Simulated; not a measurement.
The calculation's input:

```
crystal:
  lattice:
    - [-4.3705679375, 2.8525629584, -0.0260971669]
    - [-4.3705679375, -2.8525629584, -0.0260971669]
    - [-4.2601596362, 0.0, 9.2471436275]
  atoms:
    - { symbol: Al, position: [0.9256834565, 0.7439942354, 0.2898403111] }
    - { symbol: Al, position: [0.9256834565, 0.7439942354, 0.7898403111] }
    - { symbol: Al, position: [0.0743165435, 0.2560057646, 0.2101596889] }
    - { symbol: Al, position: [0.0743165435, 0.2560057646, 0.7101596889] }
    - { symbol: Al, position: [0.7439942354, 0.9256834565, 0.0398403111] }
    - { symbol: Al, position: [0.7439942354, 0.9256834565, 0.5398403111] }
    - { symbol: Al, position: [0.2560057646, 0.0743165435, 0.4601596889] }
    - { symbol: Al, position: [0.2560057646, 0.0743165435, 0.9601596889] }
    - { symbol: O, position: [0.8234286204, 0.6046958664, 0.1746296085] }
    - { symbol: O, position: [0.8234286204, 0.6046958664, 0.6746296085] }
    - { symbol: O, position: [0.9586627486, 0.0413372514, 0.125] }
    - { symbol: O, position: [0.9586627486, 0.0413372514, 0.625] }
    - { symbol: O, position: [0.3953041336, 0.1765713796, 0.0753703915] }
    - { symbol: O, position: [0.3953041336, 0.1765713796, 0.5753703915] }
    - { symbol: O, position: [0.1765713796, 0.3953041336, 0.3253703915] }
    - { symbol: O, position: [0.1765713796, 0.3953041336, 0.8253703915] }
    - { symbol: O, position: [0.0413372514, 0.9586627486, 0.375] }
    - { symbol: O, position: [0.0413372514, 0.9586627486, 0.875] }
    - { symbol: O, position: [0.6046958664, 0.8234286204, 0.4246296085] }
    - { symbol: O, position: [0.6046958664, 0.8234286204, 0.9246296085] }
basis:
  ecutwfc: 500
kpoints:
  mp_grid: { grid: [5, 5, 3] }
hamiltonian:
  xc: r2scan
scf:
  occupations: { method: gaussian, width: 0.05 }
output:
  forces: true
  stress: true
  eigenvalues: true
  write_density: true
  write_potential: true
  elf: true
  volumetric_format: npy
```

Launched as:

```sh
dft run input.yaml --threads 2 --pin off --max-ram 5120MiB --backend cpu --events-out ev --progress --plain --runs-dir out
```

Space group C2/c; a cell that goes back to a database of computed crystals (as listed there, or changed since), not necessarily the ambient phase.

All numbers below come from an electronic-structure code, DFT r2SCAN, scalar-relativistic, plane waves, PAW.

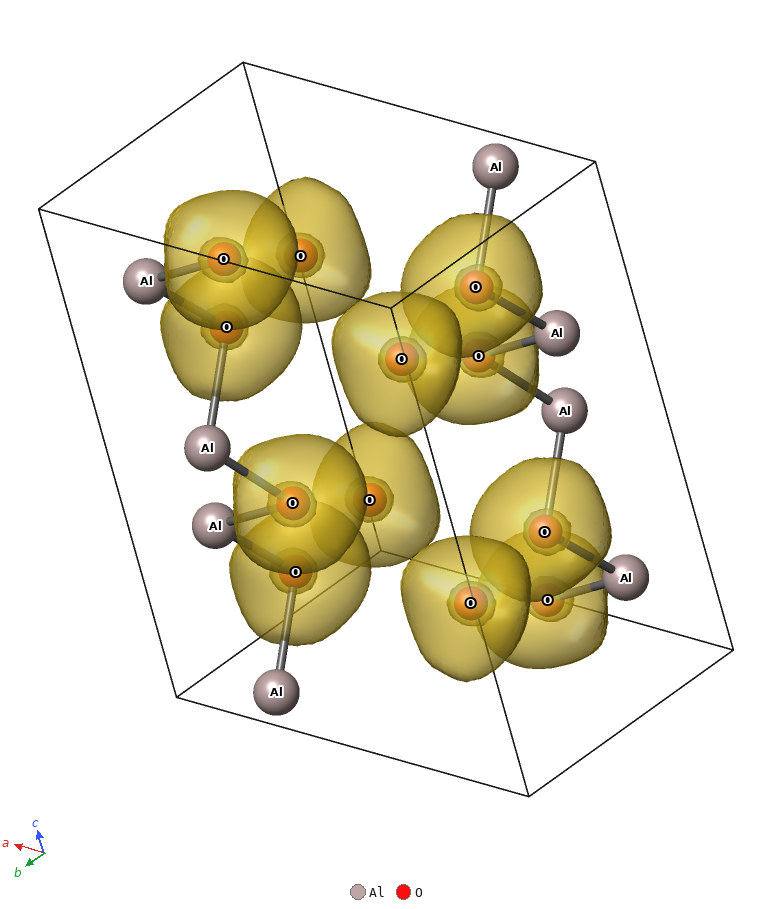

Al2O3. Isosurface of the ELF at 0.65 (yellow), seen at an oblique angle. Core shells and regions of very low density are left out. Sticks mark near contacts.

Core electrons are frozen (PAW), and the valence fields are smoothed inside the atomic spheres.

Q: Where are the electrons localised?

A: The surface consists of twelve regions on O in which the atom's valence shell and bonds are merged, counted in one cell of 20 atoms. Regions shared between cells count once.

Values along some short contacts:
Al–O (1.76 Å): the ELF peaks at about 0.85 in the valence shell of O, 0.7 Å from its nucleus, and is about 0.80 at the midpoint. Al–O (1.86 Å): the ELF peaks at about 0.85 in the valence shell of O, 0.7 Å from its nucleus, and is about 0.80 at the midpoint.

Q: Metal or insulator at this level of theory?

A: It is gapped, with a Kohn–Sham gap of 5.4 eV at the computed k-points (the band edges may lie off the mesh, which would make the gap smaller).

Cost: the r2SCAN single point behind this (20 atoms in its input) needed 11 s on 2 threads of AMD EPYC 9R45 (Zen 5), with a peak memory of 1.2 GiB. The host was shared, so the time is rough. The program was a development build.
